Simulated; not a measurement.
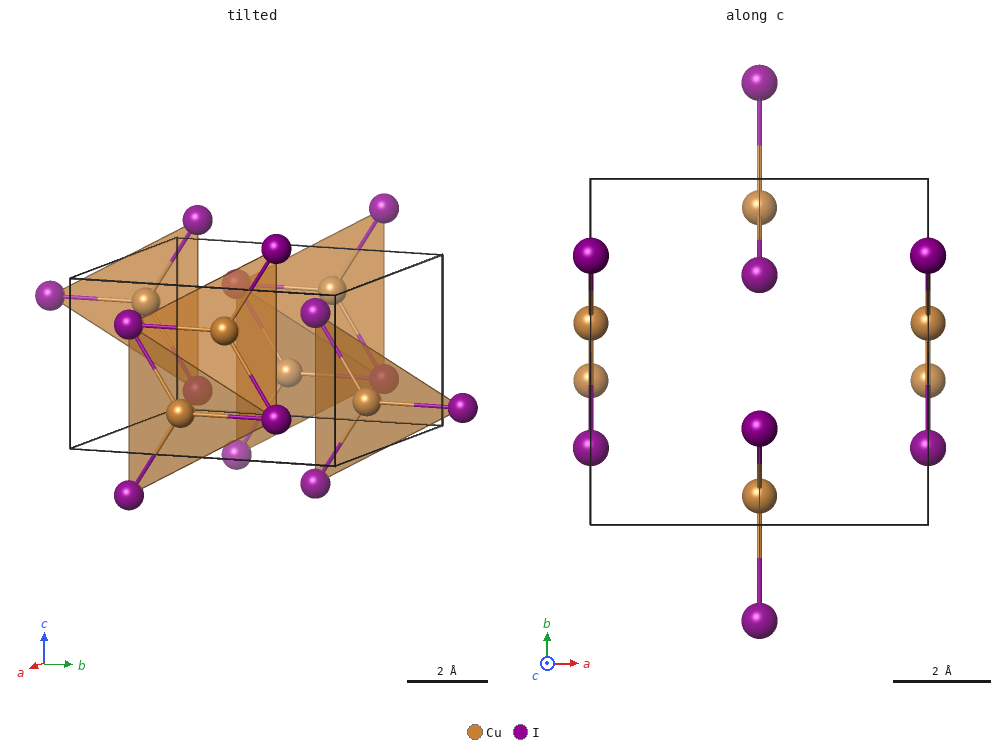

Polyhedral representation of a periodic structure, projected slightly off an axis and along the c axis. The conventional unit cell is outlined; an atom on or near a face, edge or corner is repeated at each equivalent position. Some atoms of the next cells are drawn as well.

CuI, space group Cmcm (No. 63), a = 7.007 Å, b = 7.186 Å, c = 4.322 Å, α = 90.00°, β = 90.00°, γ = 90.00°. The initial geometry was a structure listed in the Materials Project. Earlier steps of the study may have refined or changed the cell and positions. An electronic-structure calculation with the program was run on it.

This one geometry was computed with an electronic-structure code (DFT, plane waves, PAW) at six levels of theory: PBE with spin-orbit coupling, HSE06, PBE0, LDA, PBE and r2SCAN.

> Which level gives the highest pressure at this volume, and what does that say about its equilibrium volume?

Highest: PBE with spin-orbit coupling (2.3 GPa), HSE06 (2.2 GPa), PBE0 (2.1 GPa) and PBE (2.2 GPa), which points to the largest equilibrium volume. Lowest, with the smallest volume: LDA (-2.8 GPa). Levels within 0.5 GPa of each other can't be told apart.

> How does the band gap change with the level of theory?

LDA: a gap of 0.79 eV, direct; PBE with spin-orbit coupling: a gap of 0.90 eV, direct; PBE: a gap of 0.95 eV, direct; r2SCAN: a gap of 1.36 eV, direct; HSE06: a gap of 2.21 eV, direct; PBE0: a gap of 2.89 eV, direct.

> Collect the results in a table.

| level | cutoff (eV) | k-mesh of the run's cell | gap (eV) | pressure (GPa) |
| --- | --- | --- | --- | --- |
| PBE with spin-orbit coupling | 420 | 6×6×6 | 0.90 | 2.3 |
| HSE06 | 420 | 4×4×4 | 2.21 | 2.2 |
| PBE0 | 420 | 4×4×4 | 2.89 | 2.1 |
| LDA | 420 | 6×6×6 | 0.79 | -2.8 |
| PBE | 420 | 6×6×6 | 0.95 | 2.2 |
| r2SCAN | 500 | 6×6×6 | 1.36 | 1.0 |

Gaps are taken on the k-mesh, the band path or extra points of each run.

Run times: 6 timed runs behind this (inputs of 4 atoms) took 7.8 s to 2.2 min of wall time each (median 36 s), on 2 threads of Arm Neoverse V2. Of these: LDA single point, 7.8 s; PBE band structure, 11 s; r2SCAN single point, 17 s; PBE0 single point, 2.2 min; HSE06 single point, 2.2 min. Launch command: `dft run input.yaml --threads 2 --pin off --max-ram 2211MiB --backend cpu --events-out ev --progress --plain --runs-dir out`. This isn't a like-for-like benchmark. The hosts were shared, so the times are rough. The program was a development build.
